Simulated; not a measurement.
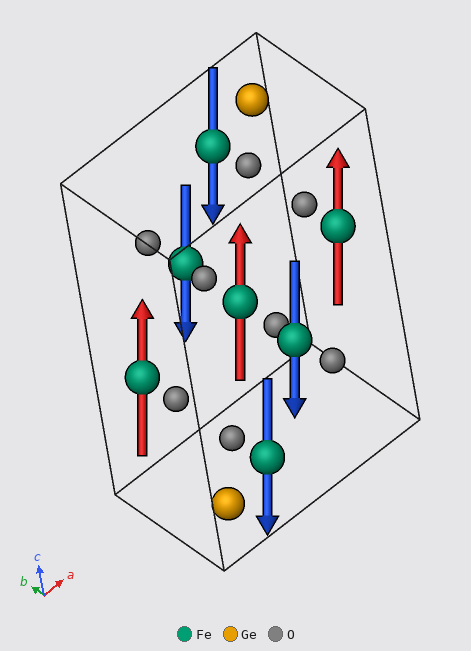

Spheres-only representation of a periodic structure, projected slightly off an axis. The simulation cell is drawn as a box. Arrows are the site magnetic moments above 0.25 μB (those induced on non-metal atoms are left out); longer means larger, and red and blue are up and down (without spin-orbit coupling the axis itself is arbitrary).

This is the lowest state found for Fe₂GeO₄. Method used: DFT, PAW plane waves, PBE+U. It ran with an energy cutoff of 420 eV, k-points on a 5×5×5 grid, Fermi-Dirac smearing of 0.1 eV, U = 7.65 eV and J = 0.73 eV on Fe d, collinear spins.

How are the moments ordered?

Answer. Antiferromagnetic (within this cell). Site moments: 2 Fe +3.5 μB and 2 Fe −3.5 μB. The net spin moment of the whole cell is 0.0 μB.

The starting point was a structure as deposited in the Crystallography Open Database, scaled to 103.1 % of the listed volume. The atoms were relaxed in a fixed cell with DFT, PAW plane waves, PBE+U.

At this level of theory the cell isn't at rest (compressed, at 5 GPa), so its distances can differ from those at equilibrium, the more so the softer the solid, and its magnetic state may change on relaxation.

The run behind this (14 atoms in its input) took 2 min on 2 threads of Arm Neoverse V1, with a peak memory of 1.1 GiB. Command: `dft run input.yaml --threads 2 --pin off --max-ram 4096MiB --backend cpu --events-out ev --progress --plain --runs-dir out`. The host was shared with other jobs. The program was a development build.
